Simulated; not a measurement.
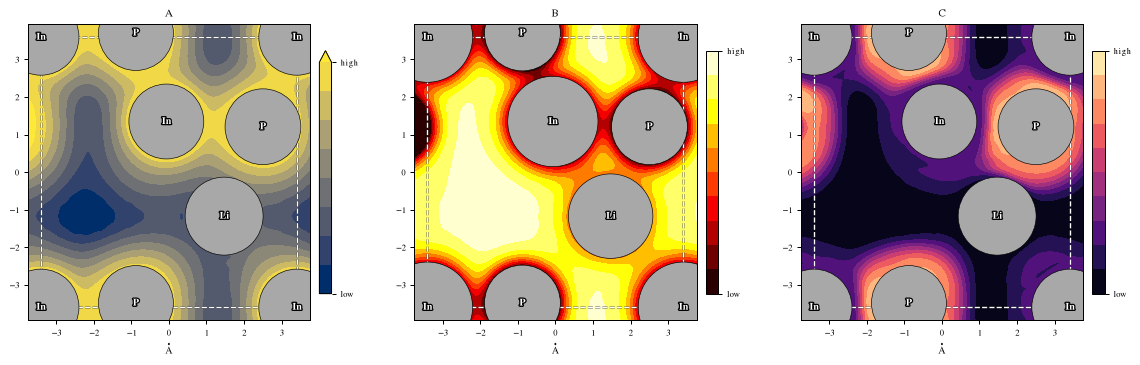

LiIn6P6 (cell charge +1, with a compensating background) (cell with a defect): 3 fields on the (010) plane of the calculation cell, with unlabelled colour scales. Grey discs cover the atomic cores.

Computed with DFT PBEsol, scalar-relativistic, plane waves, PAW.

Question: Match the panels to the quantities (electron localisation function, electrostatic potential energy of an electron and valence pseudo-density).

Answer: Panel A: valence pseudo-density. Panel B: electrostatic potential energy of an electron (low next to the atoms, rising into the space between them). Panel C: electron localisation function. From the grid: In–P (2.49 Å): ρ at the midpoint is about 0.49 e/Å³; the ELF peaks at about 0.90 in the valence shell of P, 0.8 Å from its nucleus, and is about 0.55 at the midpoint. Li–P (2.59 Å): ρ is about 0.22 e/Å³ halfway; the ELF peaks at about 0.80 in the valence shell of P, 0.9 Å from its nucleus, and is about 0.65 at the midpoint.

A run of the PBEsol relaxation behind this (13 atoms in its input) took 12 s of wall time on 4 threads of Intel Xeon at 2.6 GHz (Ice Lake), with a peak memory of 0.93 GiB. The host was shared with other jobs. The program was a development build.
